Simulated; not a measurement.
Input structure:

```xyz
12
Lattice="3.5632 0.0000 0.0000 -1.7816 3.0858 0.0000 0.0000 0.0000 39.0477" Properties=species:S:1:pos:R:3 pbc="T T T"
Te    0.0000    2.0572   14.0568
Te    0.0000    2.0572   28.7701
Te    1.7816    1.0286    6.6996
Te    1.7816    1.0286   21.4118
Te    1.7816    1.0286   10.2776
Te    1.7816    1.0286   24.9909
Te    0.0000    2.0572   17.6358
Te    0.0000    2.0572   32.3480
Mo    0.0000    2.0572    8.4875
Mo    0.0000    2.0572   23.2014
Mo    1.7816    1.0286   15.8463
Mo    1.7816    1.0286   30.5602
```

**Before looking at a picture, describe the arrangement of atoms.**

The structure is one of Te2Mo. In the cell are 8 Te, 4 Mo, which makes 4 formula units. The polyhedra are MoTe6 trigonal prisms; they share edges. Each Te atom is coordinated by three Mo in a trigonal pyramidal arrangement at 2.73 Å. Mo is surrounded by six Te in a trigonal prismatic arrangement at 2.73 Å. The bonds build Te2Mo layers parallel to (001).

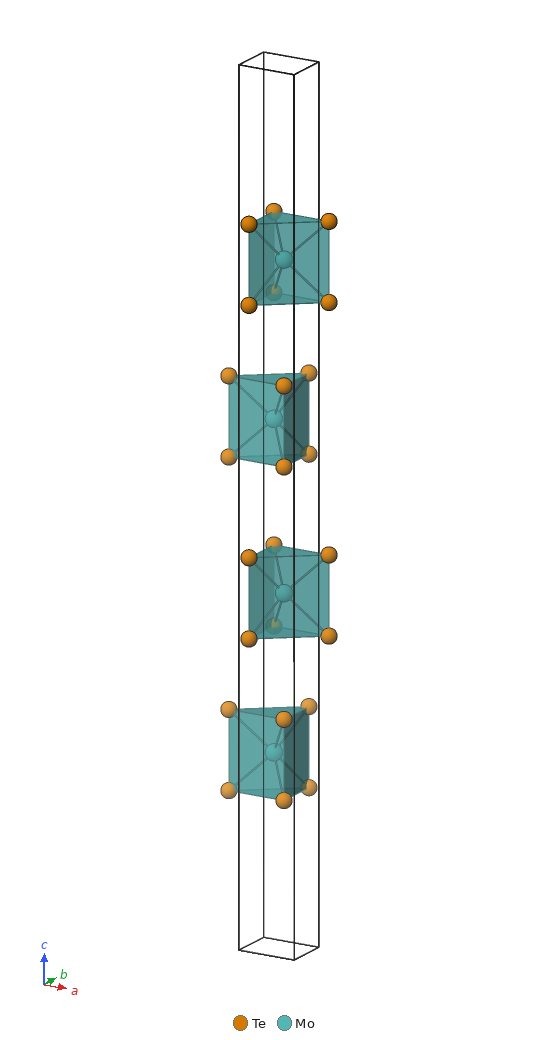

The crystal in a polyhedral representation, seen slightly off an axis. The simulation cell is drawn as a box. A few atoms beyond the faces are included. Colours: tellurium orange, molybdenum teal.

The initial geometry was a structure listed in the Materials Project. Earlier steps of the study may have refined or changed the cell and positions. It was run through an electronic-structure code as a DFT input.

Time and hardware: the r2SCAN single point behind this (12 atoms in its input) needed 11 min (wall time) on 2 threads of Intel Xeon at 2.5 GHz (Skylake/Cascade Lake), with a peak memory of 3.9 GiB. The command was `dft run input.yaml --threads 2 --pin off --max-ram 5120MiB --backend cpu --events-out ev --progress --plain --runs-dir out`. The host was shared with other jobs. The program was a development build.
